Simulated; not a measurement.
## Single-point calculation, with input and output: Zn₈Cl₁₅ (charge +1)

The run: single-point calculation of Zn₈Cl₁₅ (defect cell, 23 atoms in the cell, total charge +1). Method and program: DFT, PBE, plane waves, PAW.

The structure derives from an entry of the Crystallography Open Database.

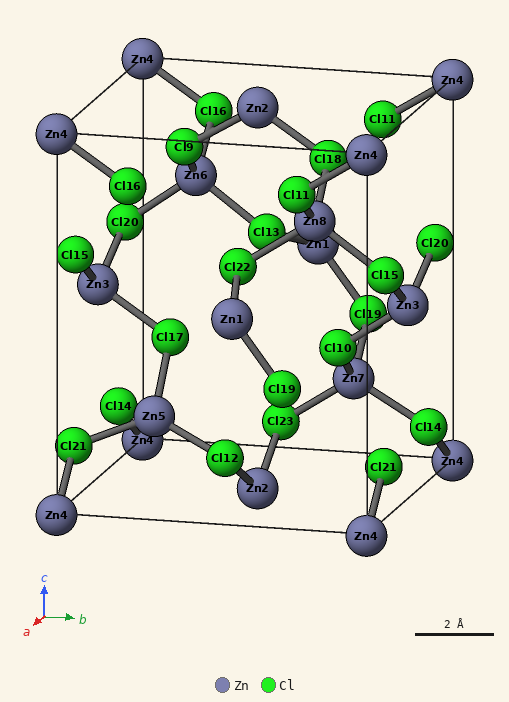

The structure (ball-and-stick view of the cell of the calculation, seen slightly off an axis; atoms are numbered from 1 in the order of the input).

Input file:
```yaml
crystal:
  lattice:
    - [5.8527458392, -5.8527458392, 0.0]
    - [-5.8527458392, -5.8527458392, 0.0]
    - [0.0, 0.0, -10.1037666094]
  atoms:
    - { symbol: Zn, position: [0.0261443721, 0.5715270034, 0.5467543521] }
    - { symbol: Zn, position: [0.4899735093, 0.5051199551, -0.0078952581] }
    - { symbol: Zn, position: [0.4998426891, -0.0074252904, 0.5016824692] }
    - { symbol: Zn, position: [0.010541093, 0.0007757091, -0.0023348347] }
    - { symbol: Zn, position: [0.6784729966, 0.2238556279, 0.2032456479] }
    - { symbol: Zn, position: [0.2492242909, 0.239458907, 0.7523348347] }
    - { symbol: Zn, position: [0.2574252904, 0.7501573109, 0.2483175308] }
    - { symbol: Zn, position: [0.7448800449, 0.7600264907, 0.7578952581] }
    - { symbol: Cl, position: [0.4816993062, 0.2669015857, 0.8746450532] }
    - { symbol: Cl, position: [0.486262195, 0.763737805, 0.375] }
    - { symbol: Cl, position: [0.9830984143, 0.7683006938, 0.8753549468] }
    - { symbol: Cl, position: [0.7265613835, 0.4655599955, 0.1163471901] }
    - { symbol: Cl, position: [0.2571580058, 0.4699647806, 0.6165622899] }
    - { symbol: Cl, position: [0.2350167411, 0.9860614615, 0.1294477219] }
    - { symbol: Cl, position: [0.7319539897, 0.9841591118, 0.625482102] }
    - { symbol: Cl, position: [0.0174538827, 0.2325461173, 0.875] }
    - { symbol: Cl, position: [0.5188634423, 0.231327369, 0.3800142995] }
    - { symbol: Cl, position: [0.511018033, 0.738981967, 0.875] }
    - { symbol: Cl, position: [0.018672631, 0.7311365577, 0.3699857005] }
    - { symbol: Cl, position: [0.2639385385, 0.0149832589, 0.6205522781] }
    - { symbol: Cl, position: [0.7800352194, -0.0071580058, 0.1334377101] }
    - { symbol: Cl, position: [0.7844400045, 0.5234386165, 0.6336528099] }
    - { symbol: Cl, position: [0.2658408882, 0.5180460103, 0.124517898] }
total_charge: 1
basis:
  ecutwfc: 420
kpoints:
  mp_grid: { grid: [2, 2, 2] }
hamiltonian:
  xc: pbe
scf:
  max_iter: 60
output:
  forces: true
  eigenvalues: true
  stress: true
```

Run on 4 threads of Intel Xeon @ 2.50GHz (Skylake/Cascade Lake), 16 GiB of memory available, shared host.

Run as:
```bash
dft run input.yaml --threads 4 --pin off --max-ram 9216MiB --backend cpu --events-out ev --progress --plain --runs-dir out
```

Log:
```
Error: YAML parse error: `scf.occupations.method` is required: fixed only where the cell keeps a band gap throughout the run, explicit beside scf.occupations.values (under evaluate: without them), else a smearing such as fermi_dirac (scf.occupations.width is optional; its entry in the input reference gives the default)
```

Outcome:

```csv
quantity,value
outcome,refused by the program
```

The input was spoiled on purpose: no occupation method (`scf.occupations`). The program refused the input: “YAML parse error: `scf.occupations.method` is required: fixed only where the cell keeps a band gap throughout the run, explicit beside scf.occupations.values (under evaluate: without them), else a smearing such as fermi_dirac (scf.occupations.width is optional; its entry in the input reference gives the default)”

Cost: the run behind this (23 atoms in its input) lasted 0.02 s of wall time on 4 threads of Intel Xeon Platinum 8259CL (Skylake/Cascade Lake). The machine was shared with other jobs. The program was a development build.
